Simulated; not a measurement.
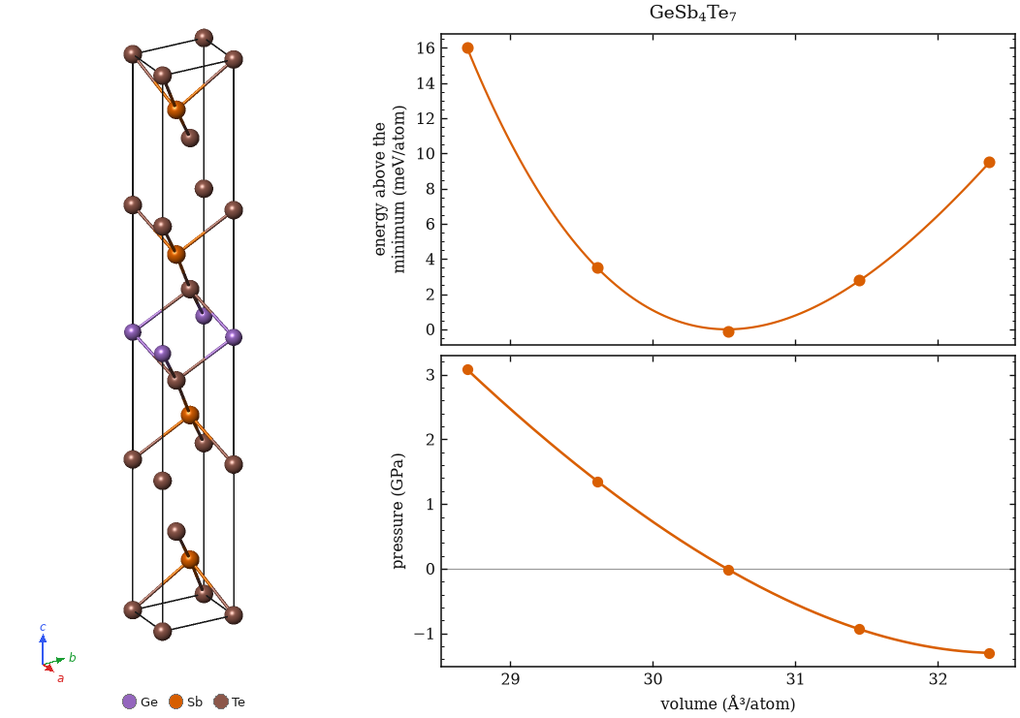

Figure. Energy above the minimum and pressure against volume for GeSb₄Te₇, space group P-3m1 (No. 164). The conventional cell is drawn beside the plot.

A third-order Birch–Murnaghan fit gives V0 = 30.52 Å³/atom, B0 = 36.1 GPa. The energy above the minimum is 16.0 meV/atom at volume 28.696 Å³/atom and 9.5 meV/atom at 32.359 Å³/atom; the lowest computed point is at volume 30.527 Å³/atom (−0.1 meV/atom). The pressure falls from 3.08 GPa at volume 28.696 Å³/atom to −1.30 GPa at 32.359 Å³/atom, and changes sign near 30.52 Å³/atom.

Method: third-order Birch-Murnaghan fit to density functional energies at scaled volumes of the given relaxed cell, shape and atoms relaxed at each volume (as far as symmetry leaves them free); energies count from the fitted minimum; plane waves with PAW datasets, Γ-centred k mesh. Level: PBEsol, no spin polarisation.

```tsv
setting	value
wave cutoff	420 eV
k mesh	12×12×2
occupations	Gaussian
smearing width	0.1 eV
```

Cell as given: a = 4.255 Å, b = 4.255 Å, c = 23.368 Å, α = 90.00°, β = 90.00°, γ = 120.00°; 12 atoms.

Limits of the calculation: a crossing between the sampled k points may be missed; the gap is small or closes, and spin-orbit coupling could change it; pressure derivative unusual.

Wall time of the runs with 12 atoms in the input, where recorded: PBEsol cell relaxation, 53 s on 4 threads of Arm Neoverse V2; PBEsol fixed-volume relaxation (4 runs), 1.7 to 3.3 min each on 2 threads of Intel Xeon 6975P-C (Granite Rapids). This isn't a like-for-like benchmark. The hosts were shared with other jobs. The program was a development build.
